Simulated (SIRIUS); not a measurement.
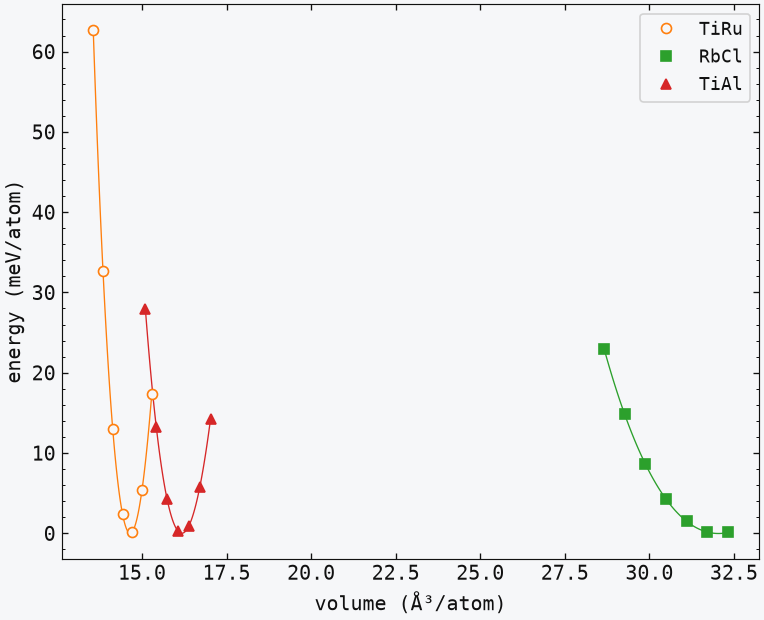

Calculation (SIRIUS 7.10.0): plane-wave DFT, no spin polarisation; energies at scaled volumes of the given cell, shape and fractions fixed, counted from the fit's minimum, third-order Birch-Murnaghan fit. Level: PBE.

occupations Fermi–Dirac; smearing width 0.05 eV; potentials dojo sr pbe 0.4.1 standard.

Energy against volume, with one curve for each compound, for RbCl, TiAl and TiRu (all in space group Pm-3m (No. 221)).

Settings that differ: TiRu: density cutoff 4610 eV, wave cutoff 1150 eV, k mesh 9×9×9; RbCl: density cutoff 3230 eV, wave cutoff 807 eV, k mesh 7×7×7; TiAl: density cutoff 4610 eV, wave cutoff 1150 eV, k mesh 8×8×8.

The fitted equilibrium volumes, smallest first, are TiRu 14.651, TiAl 16.178, RbCl 32.042 Å³/atom. The fitted bulk moduli, smallest first, are RbCl 16.6, TiAl 111.4, TiRu 215.3 GPa.

Time and hardware: 3 timed runs behind this (PBE equation of state; inputs of 2 atoms) took 3.3 to 5.4 min of wall time each, on one thread of Arm Neoverse V1 or Arm Neoverse V2. The hosts were shared with other jobs, which can slow a run.
